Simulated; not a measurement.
**Cu: a failed or faulty run and its cure**

System: Cu (Fm-3m, 1 atom in the cell).
Method of the first run: DFT, PBE, plane waves, PAW, no spin polarisation.

The structure derives from an entry of the Crystallography Open Database. Some settings of this run were made unusual or wrong on purpose. Text and figures count atoms from 1; the logs count them from 0 in places.

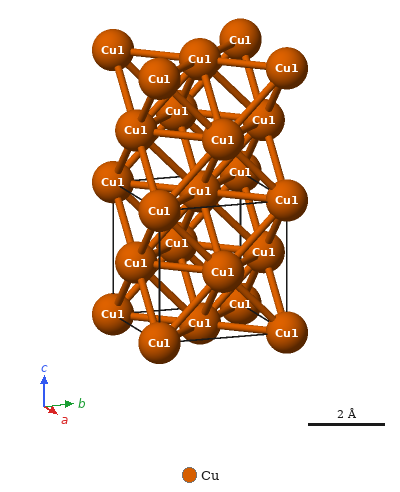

Fig. 1: The input geometry (ball-and-stick view of the cell 4 times as large as that of the calculation, set on its symmetry axes, repeated 1 × 1 × 2, seen slightly off an axis; atoms are numbered from 1 in the order of the input). An atom can appear more than once, as a periodic image. Near neighbours in the periodic cell (some may lie outside the picture): Cu has 12 Cu at 2.56 Å.

## Input, the first run
```yaml
crystal:
  lattice:
    - [0.0, 1.8075, 1.8075]
    - [1.8075, 0.0, 1.8075]
    - [1.8075, 1.8075, 0.0]
  atoms:
    - { symbol: Cu, position: [0.0, 0.0, 0.0] }
basis:
  ecutwfc: 420
kpoints:
  mp_grid: { grid: [1, 1, 1] }
hamiltonian:
  xc: pbe
scf:
  occupations: { method: gaussian, width: 0.1 }
  max_iter: 100
output:
  forces: true
  eigenvalues: true
  stress: true
```

Command:
```bash
dft run input.yaml --threads 1 --pin off --max-ram 2560MiB --backend cpu --events-out ev --progress --plain --runs-dir out
```

Hardware: 1 thread of Arm Neoverse V2, 24 GiB of memory available, shared host.

## Output, shortened to warnings, some set-up lines, iterations and results (the first run)
```
Basis set: ecut = 420 eV, 259 PW (Γ), exchange–correlation on 36×36×36 points (8 copies of the dense FFT grid, shifted against one another)
Symmetry: 48 space group operations
k-points: 1
Initial density: superposition of atomic densities (neutral atoms: chi_scale 0, normalization atom), corrected by the library's trained network
[...]
SCF iter   1: F=—  HF=-6635.145883 eV  |F-HF|=—  |Δ(HF+E_count)|=         —  Δρ=1.35e-1  dr2=9.86e-1  ethr=1.77e-3  ⟨swp⟩=6.0  Hψ=73  notcnv=0
SCF iter   2: F=—  HF=-6635.001212 eV  |F-HF|=—  |Δ(HF+E_count)|=   1.45e-1  Δρ=2.52e-2  dr2=1.47e-2  ethr=1.77e-3  ⟨swp⟩=2.0  Hψ=36  notcnv=0
SCF iter   3: F=—  HF=-6634.957562 eV  |F-HF|=—  |Δ(HF+E_count)|=   4.36e-2  Δρ=3.22e-2  dr2=5.45e-2  ethr=7.72e-5  ⟨swp⟩=3.0  Hψ=46  notcnv=0
SCF iter   4: F=—  HF=-6634.947407 eV  |F-HF|=—  |Δ(HF+E_count)|=   1.02e-2  Δρ=9.73e-4  dr2=3.69e-5  ethr=7.72e-5  ⟨swp⟩=2.0  Hψ=36  notcnv=0
SCF iter   5: F=—  HF=-6634.947422 eV  |F-HF|=—  |Δ(HF+E_count)|=   1.44e-5  Δρ=1.96e-4  dr2=1.35e-6  ethr=1.94e-7  ⟨swp⟩=3.0  Hψ=32  notcnv=0
SCF iter   6: F=—  HF=-6634.947421 eV  |F-HF|=—  |Δ(HF+E_count)|=   4.81e-7  Δρ=5.18e-5  dr2=9.03e-8  ethr=5.26e-10  ⟨swp⟩=7.0  Hψ=81  notcnv=0
SCF iter   7: F=-6634.947421 eV  HF=-6634.947421 eV  |F-HF|=5.68e-10  |Δ(HF+E_count)|=   1.43e-7  Δρ=7.17e-6  dr2=2.27e-9  ethr=4.75e-10  ⟨swp⟩=5.0  Hψ=60  notcnv=0
SCF 1 converged in 7 iterations: F = -6634.947421 eV  dr2 = 2.27e-9
SCF converged after 7 iterations
Free energy (F): -6634.947421 eV
Harris-Foulkes:  -6634.947421 eV  (|F-HF|=5.68e-10)
Internal energy: -6634.857540 eV  (E = F + TS)
E sigma→0 (E₀):  -6634.902481 eV
Entropy (-TS):   -0.089881 eV (-89.881 meV/atom)
Fermi energy:    13.361171 eV
--- Per-component energies (eV) ---
  E_band       = -391.613312
  E_kinetic    = 287.376526
  E_local      = -3991.664450  (includes V_loc(G=0)·N_el)
  E_nonlocal   = 354.922316
  E_hartree    = 1734.738611
  E_xc         = -92.239156
  E_vxc        = -119.106425  (∫ρ·V_xc dr)
  E_paw        = -1631.537984  (= ΣΔE_a)
  E_vpaw       = -392.622174  (= ΣTr[D̂ρ^β])
  E_aug_tail   = 0.000293  (compensation charges beyond the density's cutoff)
  E_ewald      = -3296.453696
  E_smearing   = -0.089881  (= −TS)
  E_closure    = -0.000000  (closes the sum)
  Σ components = -6634.947421   (vs F -6634.947421, Δ=0.00e0)
--- Forces (eV/Å), atoms counted from 1 ---
  atom   1  Cu    -0.00000000    -0.00000000     0.00000000
  max |Σ_I F_I| component: 5.51e-25 eV/Å
--- Stress (GPa, compression-positive) ---
      -76.663367       0.000000       0.000000
        0.000000     -76.663367       0.000000
        0.000000      -0.000000     -76.663367
  P = ⅓ Tr σ = -76.6634 GPa (-766.634 kbar)
```

Question: What went wrong, and how is the input to be mended?

Answer: This input holds a deliberate fault: one k-point for a small cell (`kpoints.mp_grid.grid`). One point cannot sample the zone of a small cell. The program still converged, but the numbers can't be taken as results for the intended system.

A run of the same system that converges differs from this input as follows (lines with − go, lines with + come):
```diff
-  mp_grid: { grid: [1, 1, 1] }
+  mp_grid: { grid: [8, 8, 8] }
-  max_iter: 100
```

## Output, shortened to warnings, some set-up lines, iterations and results (the second run)
```
Basis set: ecut = 420 eV, 259 PW (Γ), exchange–correlation on 36×36×36 points (8 copies of the dense FFT grid, shifted against one another)
Symmetry: 48 space group operations
k-points: 29 of 512
Initial density: superposition of atomic densities (neutral atoms: chi_scale 0, normalization atom), corrected by the library's trained network
[...]
SCF iter   1: F=—  HF=-6625.142644 eV  |F-HF|=—  |Δ(HF+E_count)|=         —  Δρ=1.95e-3  dr2=2.63e-4  ethr=1.77e-3  ⟨swp⟩=5.2  Hψ=2011  notcnv=0
SCF iter   2: F=—  HF=-6625.142730 eV  |F-HF|=—  |Δ(HF+E_count)|=   8.58e-5  Δρ=3.91e-4  dr2=5.64e-6  ethr=1.38e-6  ⟨swp⟩=2.3  Hψ=839  notcnv=0
SCF iter   3: F=—  HF=-6625.142741 eV  |F-HF|=—  |Δ(HF+E_count)|=   1.12e-5  Δρ=1.95e-4  dr2=1.94e-6  ethr=2.97e-8  ⟨swp⟩=2.5  Hψ=639  notcnv=0
SCF iter   4: F=-6625.142744 eV  HF=-6625.142744 eV  |F-HF|=1.07e-8  |Δ(HF+E_count)|=   2.62e-6  Δρ=1.49e-5  dr2=5.38e-9  ethr=1.02e-8  ⟨swp⟩=2.4  Hψ=531  notcnv=0
SCF iter   5: F=-6625.142744 eV  HF=-6625.142744 eV  |F-HF|=1.29e-10  |Δ(HF+E_count)|=   1.93e-8  Δρ=1.70e-6  dr2=6.21e-11  ethr=2.83e-11  ⟨swp⟩=2.1  Hψ=666  notcnv=0
SCF iter   6: F=-6625.142744 eV  HF=-6625.142744 eV  |F-HF|=7.28e-12  |Δ(HF+E_count)|=  1.48e-10  Δρ=1.02e-7  dr2=6.04e-13  ethr=1.00e-12  ⟨swp⟩=1.9  Hψ=1230  notcnv=0
SCF 1 converged in 6 iterations: F = -6625.142744 eV  dr2 = 6.04e-13
SCF converged after 6 iterations
Free energy (F): -6625.142744 eV
Harris-Foulkes:  -6625.142744 eV  (|F-HF|=7.28e-12)
Internal energy: -6625.139554 eV  (E = F + TS)
E sigma→0 (E₀):  -6625.141149 eV
Entropy (-TS):   -0.003189 eV (-3.189 meV/atom)
Fermi energy:    16.714782 eV
--- Per-component energies (eV) ---
  E_band       = -359.078335
  E_kinetic    = 299.999551
  E_local      = -4050.645253  (includes V_loc(G=0)·N_el)
  E_nonlocal   = 389.840762
  E_hartree    = 1784.560472
  E_xc         = -89.590981
  E_vxc        = -115.618192  (∫ρ·V_xc dr)
  E_paw        = -1662.850705  (= ΣΔE_a)
  E_vpaw       = -451.776507  (= ΣTr[D̂ρ^β])
  E_aug_tail   = 0.000295  (compensation charges beyond the density's cutoff)
  E_ewald      = -3296.453696
  E_smearing   = -0.003189  (= −TS)
  E_closure    = -0.000000  (closes the sum)
  Σ components = -6625.142744   (vs F -6625.142744, Δ=0.00e0)
--- Forces (eV/Å), atoms counted from 1 ---
  atom   1  Cu    -0.00000000     0.00000000    -0.00000000
  max |Σ_I F_I| component: 4.11e-32 eV/Å
--- Stress (GPa, compression-positive) ---
        2.622947       0.000000       0.000000
        0.000000       2.622947       0.000000
        0.000000      -0.000000       2.622947
  P = ⅓ Tr σ = 2.6229 GPa (26.229 kbar)
```

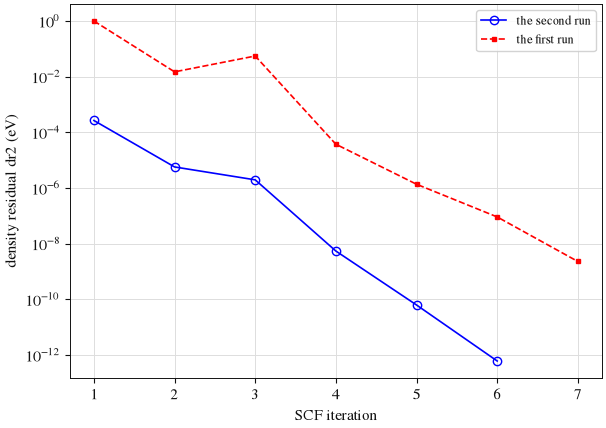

Fig. 2: Convergence of the two runs: density residual dr2 against the SCF iteration. The second run takes 6 iterations in all, and the first run takes 7.

## The two runs side by side

```csv
quantity,the first run,the second run
outcome,converged,converged
free energy per atom (eV),−6634.9474,−6625.1427
"energy per atom, smearing taken to zero (eV)",−6634.9025,−6625.1411
gap on the mesh (eV),0.00,0.00
pressure (GPa),−76.66,2.62
largest force (eV/Å),0.000,0.000
SCF iterations,7,6
irreducible k-points,1,29
plane waves at Γ,259,259
```

The free energy of the second run is 9804.7 meV per atom higher, which comes mainly from the change of mesh; a solver setting shouldn't move a converged energy. The pressure goes from −76.66 to 2.62 GPa. The SCF takes 6 iterations against 7. The irreducible k-points go from 1 to 29.
